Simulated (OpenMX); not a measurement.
## Nb: 7 runs along one coordinate

System: Nb (Fm-3m, 1 atom in the cell).
Method: Kohn-Sham DFT of a periodic cell, PBE, OpenMX 2013 PBE set, no spin polarisation (OpenMX 3.8.5).

The 7 runs differ only in the geometry, by an even scaling of the cell at fixed fractional positions. The structure derives from an entry of the Crystallography Open Database.

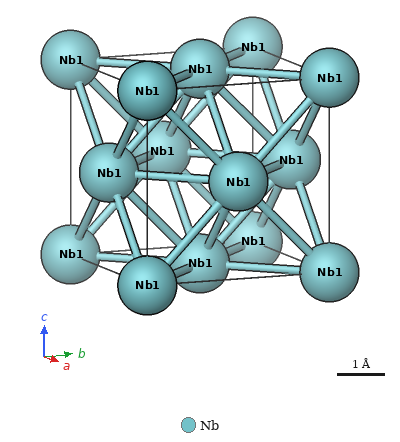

Figure 1. The structure of run 4 (ball-and-stick view of the cell 4 times as large as that of the calculation, set on its symmetry axes, seen slightly off an axis; atoms are numbered from 1 in the order of the input).

## Input of run 4
```
System.CurrrentDirectory             ./
System.Name                          Nb
DATA.PATH                            ./DFT_DATA13
level.of.stdout                      1
level.of.fileout                     1
Species.Number                       1
<Definition.of.Atomic.Species
  Nb  Nb7.0-s3p2d2           Nb_PBE13
Definition.of.Atomic.Species>

Atoms.Number                         1
Atoms.SpeciesAndCoordinates.Unit     FRAC
<Atoms.SpeciesAndCoordinates
    1  Nb    0.0000000000    0.0000000000    0.0000000000   6.500  6.500
Atoms.SpeciesAndCoordinates>

Atoms.UnitVectors.Unit               Ang
<Atoms.UnitVectors
     0.0000000000    2.1150000000    2.1150000000
     2.1150000000    0.0000000000    2.1150000000
     2.1150000000    2.1150000000    0.0000000000
Atoms.UnitVectors>

scf.XcType                           GGA-PBE
scf.SpinPolarization                 off
scf.ElectronicTemperature            580.226
scf.energycutoff                     350.0
scf.maxIter                          100
scf.EigenvalueSolver                 band
scf.Kgrid                            11 11 11
scf.Mixing.Type                      rmm-diisk
scf.Init.Mixing.Weight               0.05
scf.Min.Mixing.Weight                0.001
scf.Max.Mixing.Weight                0.3
scf.Mixing.History                   25
scf.Mixing.StartPulay                8
scf.criterion                        1.0e-8
scf.stress.tensor                    on
MD.Type                              nomd
```

Command:
```bash
openmx Nb.dat -nt 1 > Nb.std
```

Run 6 has the same physical settings and fractional positions; its lattice vectors (Å) are:
```
   0.000000    2.142832    2.142832
   2.142832    0.000000    2.142832
   2.142832    2.142832    0.000000
```

## Results, with one run withheld

```csv
run,volume per atom (Å³),"free energy per atom, from the lowest run given (meV)"
1,17.786,40.83
2,18.165,17.44
3,18.543,4.29
4,18.922,0.00
5,19.300,4.06
6,19.679,?
7,20.057,33.50
```

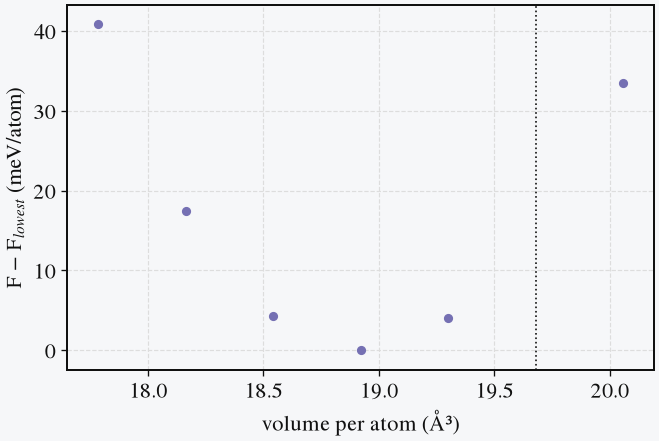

Figure 2. Free energy per atom of the runs given; the dotted line marks run 6.

What should run 6 give?

A cubic polynomial in V^(−2/3) (the Birch–Murnaghan form), fitted to the 6 runs given, misses them by at most 0.06 meV per atom. With x = V^(−2/3) − 0.14158 Å⁻², it reads F = 0.67906 + 1715.5 x + 1.161e+06 x² + 5.2367e+05 x³ (meV per atom). At run 6 it gives 15.45 meV per atom, and the run itself gives 15.43. The fit has its minimum at 18.919 Å³ per atom, where V d²F/dV² gives 173 GPa: the bulk modulus at this level, since symmetry fixes the shape and the positions.

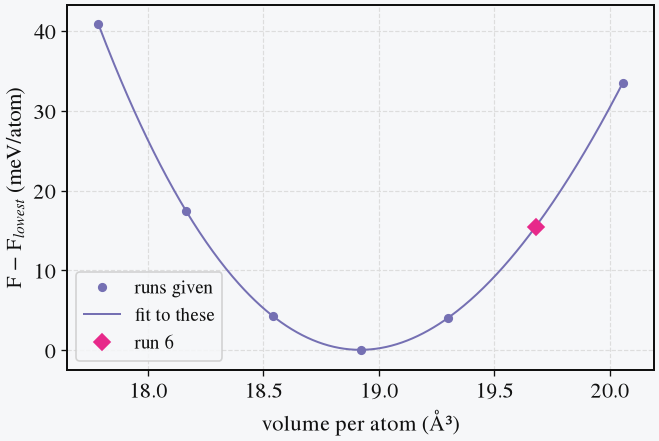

Figure 3. The fit and the withheld run.

## Some lines of the output (run 6)
```
[...]
  Cell_Volume =    132.797823573700 (Bohr^3)
        Total energy (Hartree) at MD = 1
   kloop=0
   kloop=1
   kloop=665
```

Notes: With a small basis of atomic orbitals these values can differ much from converged plane-wave results.

Time and hardware: 7 timed runs behind this (PBE single point) took 29 to 35 s of wall time each (median 32 s), on one thread of Arm Neoverse V1. The hosts were shared with other jobs, which can slow a run.
